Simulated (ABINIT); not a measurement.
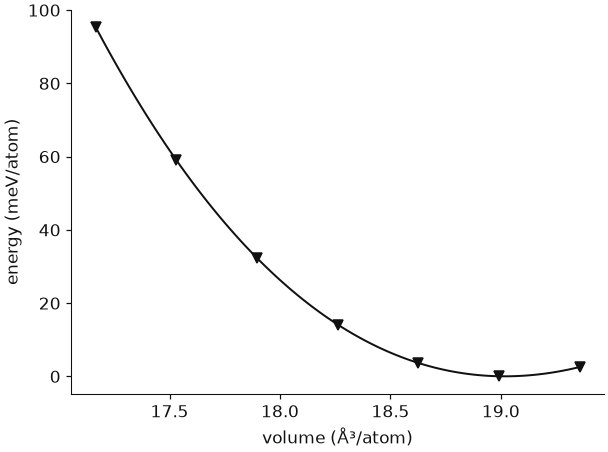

The figure shows the energy against volume.

Method: plane-wave DFT, no spin polarisation; energies at scaled volumes of the given cell, shape and fractions fixed, counted from the fit's minimum, third-order Birch-Murnaghan fit (ABINIT 10.8.3). Level: PBEsol.

Question: For which of these solids was it computed?
A. ZrSeS, P3m1 (No. 156)
B. CaS, Fm-3m (No. 225)
C. PtS₂, P-3m1 (No. 164)

Answer: C, PtS₂: energy from 0.02 meV/atom to 95.38 meV/atom, V0 19.02 Å³/atom, B0 139 GPa. The others give: ZrSeS, energy from 0.59 meV/atom to 48.06 meV/atom, V0 24.57 Å³/atom, B0 86.1 GPa; CaS, energy from 0.33 meV/atom to 30.72 meV/atom, V0 22.32 Å³/atom, B0 61.6 GPa.

For CaS, limits of the calculation: pressures at fixed basis lie under the slope of the energies.

For PtS₂, limits of the calculation: pressures at fixed basis lie under the slope of the energies; spin-orbit coupling left out, heavy elements; the atomic fractions, and in a volume scan the shape, are frozen while scaling, which makes layered, chain and framework solids too stiff.

For ZrSeS, limits of the calculation: pressures at fixed basis lie under the slope of the energies; the atomic fractions, and in a volume scan the shape, are frozen while scaling, which makes layered, chain and framework solids too stiff.

Cost: 3 timed runs behind this (PBEsol equation of state; inputs of 2 to 3 atoms) took 45 s to 27 min of wall time each, on 1 to 4 threads or MPI ranks of Arm Neoverse V2 or Intel Xeon 6975P-C (Granite Rapids). Launch command of the longest: `abinit run.abi > log 2>&1`. The hosts were shared with other jobs, which can slow a run.
